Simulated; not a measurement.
# Run report: WO₃, geometry relaxation (part 1 of 2)

WO₃ (8 atoms in the cell), computed with DFT PBE, scalar-relativistic, plane waves, PAW, no spin polarisation.

The structure derives from an entry of the Crystallography Open Database. It belongs to a series of runs on one base structure; here: relaxed under PBE.

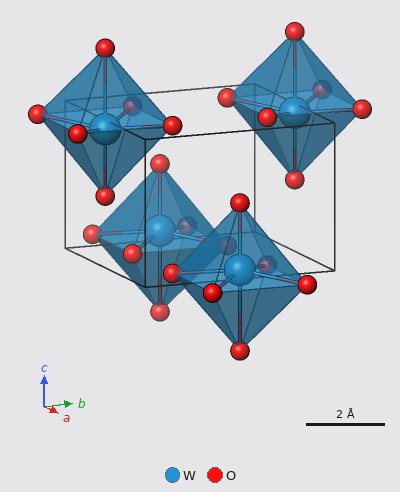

*The structure as given in the input (polyhedral view of the cell of the calculation, seen slightly off an axis; polyhedra are completed across the faces of the cell).*

## Key numbers

| quantity | value |
| --- | --- |
| outcome | converged |
| space group (tolerance 0.01 Å) | P4/nmm (129) |
| electrons treated | 64 |
| free energy | −24176.7796 eV |
| Fermi energy | 5.731 eV |
| gap on the k-point mesh | 0.62 eV |
| pressure | 0.00 GPa |
| final volume | 114.61 Å³ |
| largest force (length of the vector) at the end | under 0.001 eV/Å |
| final cell | a = 5.343 Å, b = 5.343 Å, c = 4.015 Å, α = 90.00°, β = 90.00°, γ = 90.00° |
| hardware | 2 threads of Intel Xeon (Granite Rapids), 192 GiB of memory available, shared host |
| wall time | 93 s (CPU time 3 min) |
| peak memory | 0.62 GiB |

Spin–orbit coupling is left out, which matters for W.

## The input
```yaml
crystal:
  lattice:
    - [5.2862367152, 0.0, 0.0]
    - [0.0, 5.2862367152, 0.0]
    - [0.0, 0.0, 3.8801213125]
  atoms:
    - { symbol: W, position: [0.5, 0.0, 0.9376501648] }
    - { symbol: W, position: [0.0, 0.5, 0.0623498352] }
    - { symbol: O, position: [0.25, 0.75, 0.0] }
    - { symbol: O, position: [0.75, 0.75, 0.0] }
    - { symbol: O, position: [0.75, 0.25, 0.0] }
    - { symbol: O, position: [0.25, 0.25, 0.0] }
    - { symbol: O, position: [0.5, 0.0, 0.4853337661] }
    - { symbol: O, position: [0.0, 0.5, 0.5146662339] }
basis:
  ecutwfc: 420
kpoints:
  mp_grid: { grid: [8, 8, 10] }
hamiltonian:
  xc: pbe
scf:
  occupations: { method: fixed }
output:
  forces: true
  stress: true
  eigenvalues: true
relax:
  adjacent_minimum: "off"
  f_tol: 0.001
  max_steps: 60
  cell: { stress_tol: 0.01 }
```

Run as:
```bash
dft run input.yaml --threads 2 --pin off --max-ram 7168MiB --backend cpu --events-out ev --progress --plain --runs-dir out
```

## The program's output
```
Engine: dft, x86_64-unknown-linux-gnu
Pseudopotentials: kind: paw
Pseudopotential: W, paw, valence charge 14, recommended cutoff 420 eV (normal), W.paw
Pseudopotential: O, paw, valence charge 6, recommended cutoff 420 eV (normal), O.paw
Functional definition: PBE
  parameter kappa = 0.804
  parameter beta = 0.06672455060314922
  exchange = pbe_x(kappa = kappa, mu = beta*pi^2/3)
  correlation = pbe_c(beta = beta)
Crystal: 8 atoms, lattice volume = 108.427 Å³
Basis set: ecut = 420 eV, 2109 PW (Γ), exchange–correlation on 72×72×54 points (8 copies of the dense FFT grid, shifted against one another)
Bands: 40, of which v1, the nominal top of the filled ones, is band 32 counted from 1 (31 counted from 0)
Symmetry: 16 space group operations
Space group: P4/nmm (ITA 129), of the structure as read, at distance tolerance 4.8e-5 Å
k-points: 90 of 640
Non-local potential: W, projectors of the file, l = 0: 3, l = 1: 2, l = 2: 2, l = 3: 1
Non-local potential: O, projectors of the file, l = 0: 2, l = 1: 2, l = 2: 1
PAW form: soft (Blöchl's): semilocal exchange-correlation on the pseudo side does not see the compensation charge
PAW one-centre angular grid: W, 590 points (default); XC on 64 Gauss nodes
PAW one-centre angular grid: O, 110 points (default); XC on 64 Gauss nodes
Initial density: superposition of atomic densities (neutral atoms: chi_scale 0, normalization atom), corrected by the library's trained network
Initial wavefunctions: pseudopotential atomic-orbital guess
Functional: x = pbe(κ = 0.804, μ = 0.2195149727645171), c = pbe(β = 0.06672455060314922)
SCF iter   1: F=—  HF=-24176.613049 eV  |F-HF|=—  |Δ(HF+E_count)|=         —  Δρ=2.71e-3  dr2=3.11e-3  ethr=1.77e-3  ⟨swp⟩=4.9  Hψ=13062  notcnv=0  defer=501
preconditioner: auto → Resta (q_TF=auto, 2.499 Å⁻¹)  ε∞=5.5  [insulator: Δε(μ)=0.671 eV  Ē_g=11.628 eV  n_scr=30 (ndim 8)  ℏωp=24.7 eV  f_vac=0.195  ε∞_Penn≈5.5]
SCF iter   2: F=—  HF=-24176.613551 eV  |F-HF|=—  |Δ(HF+E_count)|=   5.02e-4  Δρ=1.48e-3  dr2=8.63e-4  ethr=4.87e-6  ⟨swp⟩=2.0  Hψ=7318  notcnv=0  defer=534
SCF iter   3: F=—  HF=-24176.614076 eV  |F-HF|=—  |Δ(HF+E_count)|=   5.24e-4  Δρ=7.32e-4  dr2=5.32e-4  ethr=1.35e-6  ⟨swp⟩=2.0  Hψ=5605  notcnv=0  defer=534
SCF iter   4: F=—  HF=-24176.614007 eV  |F-HF|=—  |Δ(HF+E_count)|=   6.83e-5  Δρ=1.23e-4  dr2=1.54e-5  ethr=8.31e-7  ⟨swp⟩=2.0  Hψ=5418  notcnv=0  defer=331
SCF iter   5: F=—  HF=-24176.613128 eV  |F-HF|=—  |Δ(HF+E_count)|=   8.79e-4  Δρ=4.93e-5  dr2=3.01e-6  ethr=2.40e-8  ⟨swp⟩=2.1  Hψ=5766  notcnv=0  defer=175
SCF iter   6: F=—  HF=-24176.613130 eV  |F-HF|=—  |Δ(HF+E_count)|=   1.79e-6  Δρ=1.45e-5  dr2=2.39e-7  ethr=4.71e-9  ⟨swp⟩=2.3  Hψ=4892  notcnv=0  defer=176
SCF iter   7: F=-24176.613130 eV  HF=-24176.613130 eV  |F-HF|=7.06e-8  |Δ(HF+E_count)|=   2.17e-7  Δρ=1.01e-5  dr2=9.93e-8  ethr=1.56e-10  ⟨swp⟩=12.3  Hψ=16675  notcnv=0
SCF 1 converged in 7 iterations: F = -24176.613130 eV  dr2 = 9.93e-8
  greatest PAW one-centre occupation: 1.000 electrons in one spin orbital (limit 2), on the W atom at site 1 (counted from 0), in its partial waves of l = 0
relax step   1: F+E_penalty+E_count = -24176.61312986 eV  Δ(F+E_penalty+E_count) = +0.000e0 eV  max|allowed force component| = 2.148e-1 eV/Å  Δτ_max = 0.0000 Å  P = +9.997 GPa  Ω = 108.427 Å³  (7 SCF iters, dr2 threshold 1.00e-7 eV, accepted)
Crystal: 8 atoms, lattice volume = 113.587 Å³
Basis set: ecut = 420 eV, 2197 PW (Γ), exchange–correlation on 72×72×54 points (8 copies of the dense FFT grid, shifted against one another)
Initial density: handed on by an earlier stage of this run
Initial wavefunctions: those handed on with the density
iter 1 solved again at ethr=1.89e-4 eV; its pass at ethr=3.10e-3 eV (dr2=1.21e-1 eV) is discarded
SCF iter   1: F=—  HF=-24176.767767 eV  |F-HF|=—  |Δ(HF+E_count)|=         —  Δρ=1.15e-2  dr2=1.21e-1  ethr=1.89e-4  ⟨swp⟩=1.0  Hψ=17139  notcnv=0  defer=184
preconditioner: auto → Resta (q_TF=auto, 2.480 Å⁻¹)  ε∞=5.7  [insulator: Δε(μ)=0.532 eV  Ē_g=11.192 eV  n_scr=30 (ndim 8)  ℏωp=24.1 eV  f_vac=0.214  ε∞_Penn≈5.7]
SCF iter   2: F=—  HF=-24176.742119 eV  |F-HF|=—  |Δ(HF+E_count)|=   2.56e-2  Δρ=4.57e-3  dr2=2.54e-2  ethr=1.89e-4  ⟨swp⟩=2.0  Hψ=5776  notcnv=0  defer=527
SCF iter   3: F=—  HF=-24176.737684 eV  |F-HF|=—  |Δ(HF+E_count)|=   4.44e-3  Δρ=2.18e-3  dr2=5.98e-3  ethr=3.97e-5  ⟨swp⟩=2.0  Hψ=5244  notcnv=0  defer=534
SCF iter   4: F=—  HF=-24176.736119 eV  |F-HF|=—  |Δ(HF+E_count)|=   1.56e-3  Δρ=8.06e-4  dr2=1.00e-3  ethr=9.35e-6  ⟨swp⟩=2.1  Hψ=4966  notcnv=0  defer=534
SCF iter   5: F=—  HF=-24176.735921 eV  |F-HF|=—  |Δ(HF+E_count)|=   1.98e-4  Δρ=5.51e-4  dr2=3.55e-4  ethr=1.57e-6  ⟨swp⟩=2.0  Hψ=5752  notcnv=0  defer=530
SCF iter   6: F=—  HF=-24176.735201 eV  |F-HF|=—  |Δ(HF+E_count)|=   7.20e-4  Δρ=1.14e-4  dr2=1.87e-5  ethr=5.55e-7  ⟨swp⟩=2.1  Hψ=4954  notcnv=0  defer=164
SCF iter   7: F=-24176.735199 eV  HF=-24176.735199 eV  |F-HF|=3.02e-7  |Δ(HF+E_count)|=   2.11e-6  Δρ=1.88e-5  dr2=3.15e-7  ethr=1.25e-9  ⟨swp⟩=10.8  Hψ=21762  notcnv=0
SCF 2 converged in 7 iterations: F = -24176.735199 eV  dr2 = 3.15e-7
[... from here on the iterations of each SCF are left out, up to the last one ...]
relax step   2: F+E_penalty+E_count = -24176.73519910 eV  Δ(F+E_penalty+E_count) = -1.221e-1 eV  max|allowed force component| = 3.826e-1 eV/Å  Δτ_max = 0.0257 Å  P = -0.602 GPa  Ω = 113.587 Å³  energy of the carried Pulay correction = -2.079e-2 eV  (7 SCF iters, dr2 threshold 8.00e-7 eV, accepted)
Crystal: 8 atoms, lattice volume = 113.465 Å³
preconditioner: auto → Resta (q_TF=auto, 2.480 Å⁻¹)  ε∞=5.6  [insulator: Δε(μ)=0.627 eV  Ē_g=11.255 eV  n_scr=30 (ndim 8)  ℏωp=24.2 eV  f_vac=0.205  ε∞_Penn≈5.6]
SCF 3 converged in 6 iterations: F = -24176.739659 eV  dr2 = 5.09e-8
relax step   3: F+E_penalty+E_count = -24176.73965897 eV  Δ(F+E_penalty+E_count) = -4.460e-3 eV  max|allowed force component| = 2.995e-1 eV/Å  Δτ_max = 0.0053 Å  P = -0.169 GPa  Ω = 113.465 Å³  energy of the carried Pulay correction = -2.031e-2 eV  (6 SCF iters, dr2 threshold 8.00e-7 eV, accepted)
Crystal: 8 atoms, lattice volume = 113.607 Å³
Basis set: ecut = 420 eV, 2189 PW (Γ), exchange–correlation on 72×72×54 points (8 copies of the dense FFT grid, shifted against one another)
preconditioner: auto → Resta (q_TF=auto, 2.479 Å⁻¹)  ε∞=5.6  [insulator: Δε(μ)=0.619 eV  Ē_g=11.301 eV  n_scr=30 (ndim 8)  ℏωp=24.1 eV  f_vac=0.206  ε∞_Penn≈5.6]
SCF 4 converged in 6 iterations: F = -24176.747737 eV  dr2 = 4.13e-7
relax step   4: F+E_penalty+E_count = -24176.74773676 eV  Δ(F+E_penalty+E_count) = -8.078e-3 eV  max|allowed force component| = 6.162e-2 eV/Å  Δτ_max = 0.0238 Å  P = +0.630 GPa  Ω = 113.607 Å³  energy of the carried Pulay correction = -2.087e-2 eV  (6 SCF iters, dr2 threshold 8.00e-7 eV, accepted)
Crystal: 8 atoms, lattice volume = 113.885 Å³
preconditioner: auto → Resta (q_TF=auto, 2.478 Å⁻¹)  ε∞=5.6  [insulator: Δε(μ)=0.620 eV  Ē_g=11.295 eV  n_scr=30 (ndim 8)  ℏωp=24.1 eV  f_vac=0.207  ε∞_Penn≈5.6]
SCF 5 converged in 5 iterations: F = -24176.747619 eV  dr2 = 5.54e-7
relax step   5: F+E_penalty+E_count = -24176.74761900 eV  Δ(F+E_penalty+E_count) = +1.178e-4 eV  max|allowed force component| = 1.006e-2 eV/Å  Δτ_max = 0.0026 Å  P = +0.305 GPa  Ω = 113.885 Å³  energy of the carried Pulay correction = -2.197e-2 eV  (5 SCF iters, dr2 threshold 8.00e-7 eV, accepted)
Crystal: 8 atoms, lattice volume = 114.098 Å³
preconditioner: auto → Resta (q_TF=auto, 2.478 Å⁻¹)  ε∞=5.6  [insulator: Δε(μ)=0.617 eV  Ē_g=11.284 eV  n_scr=30 (ndim 8)  ℏωp=24.1 eV  f_vac=0.207  ε∞_Penn≈5.6]
SCF 6 converged in 6 iterations: F = -24176.746957 eV  dr2 = 2.32e-8
relax step   6: F+E_penalty+E_count = -24176.74695730 eV  Δ(F+E_penalty+E_count) = +6.617e-4 eV  max|allowed force component| = 9.527e-3 eV/Å  Δτ_max = 0.0022 Å  P = -0.033 GPa  Ω = 114.098 Å³  energy of the carried Pulay correction = -2.280e-2 eV  (6 SCF iters, dr2 threshold 2.67e-7 eV, accepted)
Crystal: 8 atoms, lattice volume = 114.086 Å³
preconditioner: auto → Resta (q_TF=auto, 2.478 Å⁻¹)  ε∞=5.6  [insulator: Δε(μ)=0.622 eV  Ē_g=11.287 eV  n_scr=30 (ndim 8)  ℏωp=24.1 eV  f_vac=0.207  ε∞_Penn≈5.6]
SCF 7 converged in 5 iterations: F = -24176.747016 eV  dr2 = 2.06e-9
relax step   7: F+E_penalty+E_count = -24176.74701596 eV  Δ(F+E_penalty+E_count) = -5.866e-5 eV  max|allowed force component| = 1.328e-3 eV/Å  Δτ_max = 0.0006 Å  P = +0.001 GPa  Ω = 114.086 Å³  energy of the carried Pulay correction = -2.275e-2 eV  (5 SCF iters, dr2 threshold 7.38e-9 eV, accepted)
Crystal: 8 atoms, lattice volume = 114.087 Å³
preconditioner: auto → Resta (q_TF=auto, 2.478 Å⁻¹)  ε∞=5.6  [insulator: Δε(μ)=0.621 eV  Ē_g=11.287 eV  n_scr=30 (ndim 8)  ℏωp=24.1 eV  f_vac=0.207  ε∞_Penn≈5.6]
SCF 8 converged in 6 iterations: F = -24176.747011 eV  dr2 = 5.21e-11
relax step   8: F+E_penalty+E_count = -24176.74701055 eV  Δ(F+E_penalty+E_count) = +5.409e-6 eV  max|allowed force component| = 3.155e-4 eV/Å  Δτ_max = 0.0001 Å  P = +0.000 GPa  Ω = 114.087 Å³  energy of the carried Pulay correction = -2.276e-2 eV  (6 SCF iters, dr2 threshold 1.10e-10 eV, accepted)
Initial wavefunctions: pseudopotential atomic-orbital guess (no wavefunctions were taken with the density)
preconditioner: auto → Resta (q_TF=auto, 2.478 Å⁻¹)  ε∞=5.5  [insulator: Δε(μ)=0.622 eV  Ē_g=11.292 eV  n_scr=30 (ndim 8)  ℏωp=24.1 eV  f_vac=0.207  ε∞_Penn≈5.5]
SCF 9 converged in 9 iterations: F = -24176.778683 eV  dr2 = 4.64e-13
relax step   9: F+E_penalty+E_count = -24176.77868262 eV  Δ(F+E_penalty+E_count) = -3.167e-2 eV  max|allowed force component| = 1.363e-3 eV/Å  Δτ_max = 0.0000 Å  P = +0.457 GPa  Ω = 114.087 Å³  stress off target by 6.36e-1 GPa  SCF on the basis re-selected at this cell (its energy is not comparable with the rows above)  (9 SCF iters)
basis re-selected at this cell: Δ(F+E_penalty+E_count) = -3.167e-2 eV, ΔP = +0.456 GPa vs the last step (what re-selecting the basis moved, of the pressure what is left beyond the Pulay correction that the steps carried, after the strain that the cell walked since its last selection, with what the two solves' SCF thresholds leave and, on support functions, any second-order correction that the steps lacked; it is no measure of the basis error at this ecutwfc). This SCF's stress stands 6.36e-1 GPa from its target on what of the cell is left free (relax.cell.stress_tol is 1.00e-2 GPa) and its largest allowed force component is 1.36e-3 eV/Å (relax.f_tol is 1.00e-3 eV/Å): not within both, so this SCF does not close the relaxation
Crystal: 8 atoms, lattice volume = 114.527 Å³
preconditioner: auto → Resta (q_TF=auto, 2.476 Å⁻¹)  ε∞=5.6  [insulator: Δε(μ)=0.611 eV  Ē_g=11.267 eV  n_scr=30 (ndim 8)  ℏωp=24.0 eV  f_vac=0.208  ε∞_Penn≈5.6]
SCF 10 converged in 6 iterations: F = -24176.777862 eV  dr2 = 8.31e-8
relax step  10: F+E_penalty+E_count = -24176.77786239 eV  Δ(F+E_penalty+E_count) = +8.202e-4 eV  max|allowed force component| = 5.676e-3 eV/Å  Δτ_max = 0.0039 Å  P = +0.027 GPa  Ω = 114.527 Å³  energy of the carried Pulay correction = -1.770e-3 eV  (6 SCF iters, dr2 threshold 8.00e-7 eV, accepted)
Crystal: 8 atoms, lattice volume = 114.583 Å³
preconditioner: auto → Resta (q_TF=auto, 2.476 Å⁻¹)  ε∞=5.5  [insulator: Δε(μ)=0.618 eV  Ē_g=11.270 eV  n_scr=30 (ndim 8)  ℏωp=24.0 eV  f_vac=0.207  ε∞_Penn≈5.5]
SCF 11 converged in 6 iterations: F = -24176.777649 eV  dr2 = 2.71e-9
relax step  11: F+E_penalty+E_count = -24176.77764897 eV  Δ(F+E_penalty+E_count) = +2.134e-4 eV  max|allowed force component| = 2.572e-3 eV/Å  Δτ_max = 0.0008 Å  P = -0.008 GPa  Ω = 114.583 Å³  energy of the carried Pulay correction = -2.001e-3 eV  (6 SCF iters, dr2 threshold 7.27e-9 eV, accepted)
Crystal: 8 atoms, lattice volume = 114.585 Å³
preconditioner: auto → Resta (q_TF=auto, 2.476 Å⁻¹)  ε∞=5.5  [insulator: Δε(μ)=0.619 eV  Ē_g=11.272 eV  n_scr=30 (ndim 8)  ℏωp=24.0 eV  f_vac=0.206  ε∞_Penn≈5.5]
SCF 12 converged in 5 iterations: F = -24176.777642 eV  dr2 = 1.25e-10
relax step  12: F+E_penalty+E_count = -24176.77764217 eV  Δ(F+E_penalty+E_count) = +6.804e-6 eV  max|allowed force component| = 1.469e-4 eV/Å  Δτ_max = 0.0001 Å  P = +0.000 GPa  Ω = 114.585 Å³  energy of the carried Pulay correction = -2.008e-3 eV  (5 SCF iters, dr2 threshold 4.14e-10 eV, accepted)
preconditioner: auto → Resta (q_TF=auto, 2.476 Å⁻¹)  ε∞=5.5  [insulator: Δε(μ)=0.619 eV  Ē_g=11.276 eV  n_scr=30 (ndim 8)  ℏωp=24.0 eV  f_vac=0.206  ε∞_Penn≈5.5]
SCF 13 converged in 8 iterations: F = -24176.779630 eV  dr2 = 2.27e-12
relax step  13: F+E_penalty+E_count = -24176.77963003 eV  Δ(F+E_penalty+E_count) = -1.988e-3 eV  max|allowed force component| = 2.269e-4 eV/Å  Δτ_max = 0.0000 Å  P = +0.012 GPa  Ω = 114.585 Å³  stress off target by 3.67e-2 GPa  SCF on the basis re-selected at this cell (its energy is not comparable with the rows above)  (8 SCF iters)
basis re-selected at this cell: Δ(F+E_penalty+E_count) = -1.988e-3 eV, ΔP = +0.012 GPa vs the last step (what re-selecting the basis moved, of the pressure what is left beyond the Pulay correction that the steps carried, after the strain that the cell walked since its last selection, with what the two solves' SCF thresholds leave and, on support functions, any second-order correction that the steps lacked; it is no measure of the basis error at this ecutwfc). This SCF's stress stands 3.67e-2 GPa from its target on what of the cell is left free (relax.cell.stress_tol is 1.00e-2 GPa) and its largest allowed force component is 2.27e-4 eV/Å (relax.f_tol is 1.00e-3 eV/Å): not within both, so this SCF does not close the relaxation
Crystal: 8 atoms, lattice volume = 114.608 Å³
preconditioner: auto → Resta (q_TF=auto, 2.476 Å⁻¹)  ε∞=5.5  [insulator: Δε(μ)=0.618 eV  Ē_g=11.271 eV  n_scr=30 (ndim 8)  ℏωp=24.0 eV  f_vac=0.207  ε∞_Penn≈5.5]
SCF 14 converged in 5 iterations: F = -24176.779539 eV  dr2 = 3.17e-9
relax step  14: F+E_penalty+E_count = -24176.77953944 eV  Δ(F+E_penalty+E_count) = +9.059e-5 eV  max|allowed force component| = 4.316e-5 eV/Å  Δτ_max = 0.0004 Å  P = +0.001 GPa  Ω = 114.608 Å³  energy of the carried Pulay correction = -9.460e-5 eV  (5 SCF iters, dr2 threshold 3.37e-9 eV, accepted)
iter 1 solved again at ethr=2.59e-8 eV; its pass at ethr=3.10e-3 eV (dr2=1.66e-5 eV) is discarded
SCF iter   1: F=—  HF=-24176.780328 eV  |F-HF|=—  |Δ(HF+E_count)|=         —  Δρ=1.45e-5  dr2=9.22e-8  ethr=2.59e-8  ⟨swp⟩=4.0  Hψ=24318  notcnv=0  defer=535
preconditioner: auto → Resta (q_TF=auto, 2.476 Å⁻¹)  ε∞=5.5  [insulator: Δε(μ)=0.618 eV  Ē_g=11.276 eV  n_scr=30 (ndim 8)  ℏωp=24.0 eV  f_vac=0.207  ε∞_Penn≈5.5]
SCF iter   2: F=—  HF=-24176.779625 eV  |F-HF|=—  |Δ(HF+E_count)|=   7.03e-4  Δρ=1.07e-5  dr2=1.05e-7  ethr=1.44e-10  ⟨swp⟩=3.1  Hψ=8639  notcnv=0  defer=365
SCF iter   3: F=—  HF=-24176.779625 eV  |F-HF|=—  |Δ(HF+E_count)|=   1.57e-8  Δρ=4.56e-6  dr2=1.04e-8  ethr=1.44e-10  ⟨swp⟩=2.1  Hψ=4494  notcnv=0  defer=365
SCF iter   4: F=—  HF=-24176.779625 eV  |F-HF|=—  |Δ(HF+E_count)|=  8.95e-10  Δρ=2.71e-6  dr2=3.03e-9  ethr=1.62e-11  ⟨swp⟩=1.6  Hψ=3525  notcnv=0  defer=365
SCF iter   5: F=—  HF=-24176.779625 eV  |F-HF|=—  |Δ(HF+E_count)|=   1.29e-9  Δρ=3.66e-7  dr2=1.32e-10  ethr=4.74e-12  ⟨swp⟩=2.0  Hψ=5309  notcnv=0  defer=365
SCF iter   6: F=—  HF=-24176.779625 eV  |F-HF|=—  |Δ(HF+E_count)|=  7.28e-12  Δρ=4.71e-7  dr2=1.29e-10  ethr=1.00e-12  ⟨swp⟩=2.0  Hψ=3741  notcnv=0  defer=365
SCF iter   7: F=—  HF=-24176.779625 eV  |F-HF|=—  |Δ(HF+E_count)|=  1.46e-11  Δρ=2.17e-7  dr2=1.76e-11  ethr=1.00e-12  ⟨swp⟩=1.0  Hψ=3431  notcnv=0  defer=365
SCF iter   8: F=—  HF=-24176.779625 eV  |F-HF|=—  |Δ(HF+E_count)|=    0.00e0  Δρ=1.22e-7  dr2=6.39e-12  ethr=1.00e-12  ⟨swp⟩=1.0  Hψ=3431  notcnv=0  defer=365
SCF iter   9: F=-24176.779625 eV  HF=-24176.779625 eV  |F-HF|=0.00e0  |Δ(HF+E_count)|=  7.28e-12  Δρ=5.04e-8  dr2=1.11e-12  ethr=1.00e-12  ⟨swp⟩=12.9  Hψ=18561  notcnv=0
SCF 15 converged in 9 iterations: F = -24176.779625 eV  dr2 = 1.11e-12
relax step  15: F+E_penalty+E_count = -24176.77962532 eV  Δ(F+E_penalty+E_count) = -8.588e-5 eV  max|allowed force component| = 5.077e-5 eV/Å  Δτ_max = 0.0000 Å  P = +0.001 GPa  Ω = 114.608 Å³  stress off target by 4.00e-3 GPa  SCF on the basis re-selected at this cell (its energy is not comparable with the rows above)  (9 SCF iters)
```

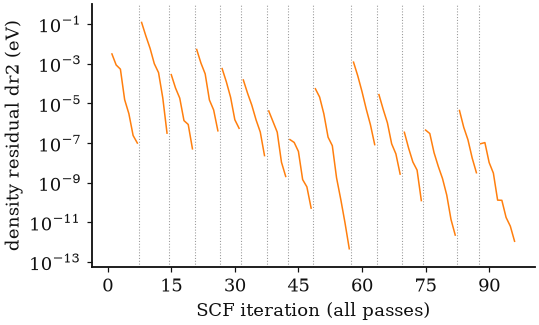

*Convergence of the self-consistent field: density residual dr2 against the SCF iteration. The dotted lines part the SCF passes of the relaxation: geometry steps, rejected trials and re-solves on a re-selected basis.*

The 15 passes take 5 to 9 iterations each, 96 in all.

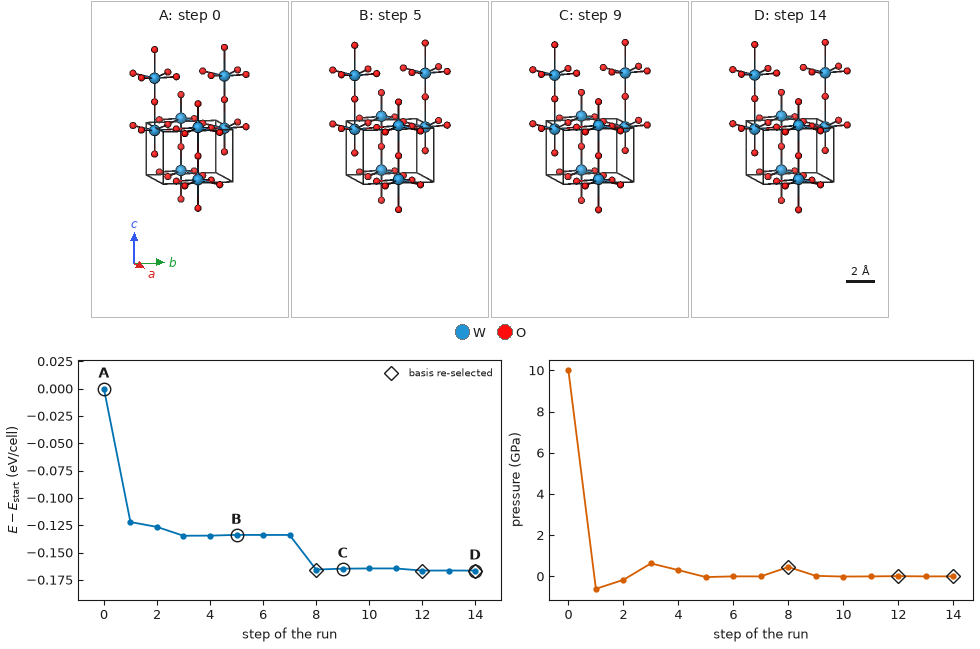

*Frames of the relaxation (ball-and-stick view of the cell of the calculation, repeated 1 × 1 × 2, with bonded neighbours outside it, seen slightly off an axis) above the curves, on which the letters mark them (the first geometry is step 0 here and step 1 in the log).*
